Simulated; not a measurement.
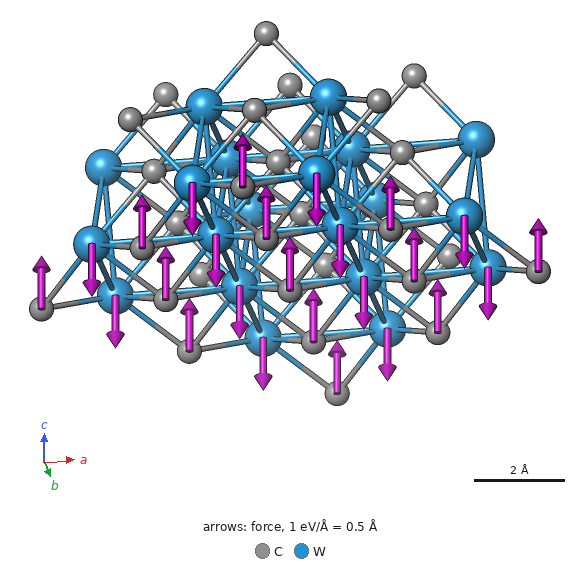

Starting geometry of a slab of composition WC (cut from the P-6m2 phase) with the computed forces as purple arrows. A ball-and-stick model of the atoms within 5.8 Å of the atom that moves most (axes of the 2 × 3 repeat of the cell, outlined in the plane, without the vacuum), seen from a free direction.

Case: (1 0 0) slab, atoms relaxed. The slab is the (1 0 0) face of WC.

The calculation used DFT PBEsol, scalar-relativistic, plane waves, PAW. (plane-wave cutoff 420 eV; k-point mesh 12 × 12 × 1; occupations gaussian; smearing width 0.1 eV; no spin polarisation; dipole correction; atoms relaxed in a fixed cell; force threshold 0.02 eV/Å; at most 60 steps)

**What follows when this structure is relaxed?**

It isn't relaxed: the largest force vector, on a C atom, is 2.63 eV/Å. The final displacements follow the starting forces only in part (cosine between the two patterns 0.80). After 3 accepted moves (4 points after the start) the energy has fallen by 0.350 eV per cell of the calculation. Largest force component: 2.6 eV/Å at the start, 0.012 eV/Å at the end. 1 step only repeated the SCF at the same geometry. A C atom moves most relative to the structure's centre: 0.20 Å along the normal (+c). By element the largest moves are C 0.20 Å, W 0.07 Å. The cell stays as it was. Some distances before and after: C–W 2.191 → 2.112 Å, C–W 2.191 → 2.217 Å, W–W 2.898 → 2.917 Å, C–W 2.191 → 2.186 Å. Bond angles that change, for instance: W–C–W 135.1° → 147.0°, W–C–W 82.8° → 86.7°, W–C–W 80.4° → 84.1°. The run took 4.8 min on 1 thread of Intel(R) Xeon(R) Platinum 8375C CPU @ 2.90GHz (Ice Lake), with other jobs on the host, peak memory 0.78 GiB.
